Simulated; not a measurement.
A periodic structure is given below.

```cif
data_structure
_symmetry_space_group_name_H-M 'P 1'
_symmetry_Int_Tables_number 1
_cell_length_a 3.1403
_cell_length_b 3.1403
_cell_length_c 15.6157
_cell_angle_alpha 90.000
_cell_angle_beta 90.000
_cell_angle_gamma 120.000
_cell_volume 133.36
loop_
_atom_site_label
_atom_site_type_symbol
_atom_site_fract_x
_atom_site_fract_y
_atom_site_fract_z
_atom_site_occupancy
S1 S 0.33333 0.66667 0.40020 1
S2 S 0.33333 0.66667 0.59980 1
Mo1 Mo 0.00000 0.00000 0.50000 1
```

> Describe what this structure looks like.

The structure is one of MoS₂. It has 3 atoms to the cell (1 Mo, 2 S). The polyhedra are MoS6 trigonal prisms; they share edges. Around each S lie three Mo in a trigonal pyramidal arrangement at 2.39 Å. The coordination shell of Mo holds six S in a trigonal prismatic arrangement at 2.39 Å. Some metal-metal contacts may not be counted. The contacts within bonding distance build MoS2 layers parallel to (001).

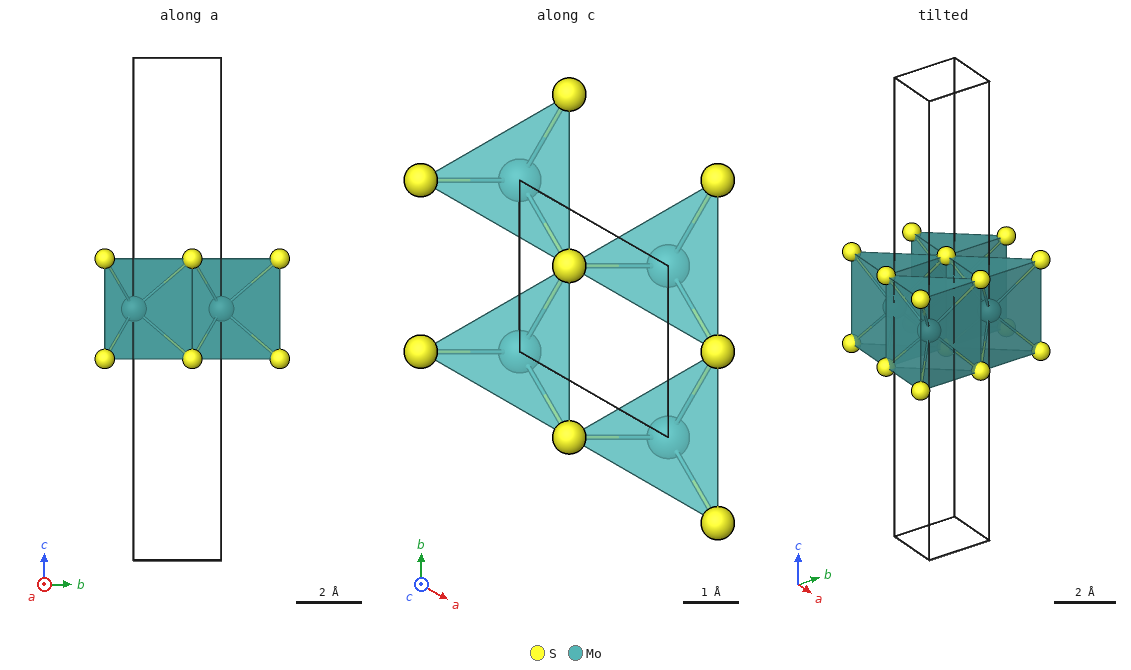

A polyhedral rendering, viewed along the a axis, along the c axis and slightly off an axis. The frame is the simulation cell; atoms at its boundary are shown with their periodic copies. Some neighbours outside the box are added.

The initial geometry was a structure listed in the Materials Project, with elements exchanged, so it need not be a known form of the compound. The structure drawn was relaxed with DFT PBEsol, scalar-relativistic, plane waves, PAW.

Timing: the PBEsol cell relaxation behind this (3 atoms in its input) took 36 s of wall time on one thread of Arm Neoverse V1, with a peak memory of 0.38 GiB. Command: `dft run input.yaml --threads 1 --pin off --max-ram 2560MiB --backend cpu --events-out ev --progress --plain --runs-dir out`. The host was shared, and the program was a development build.
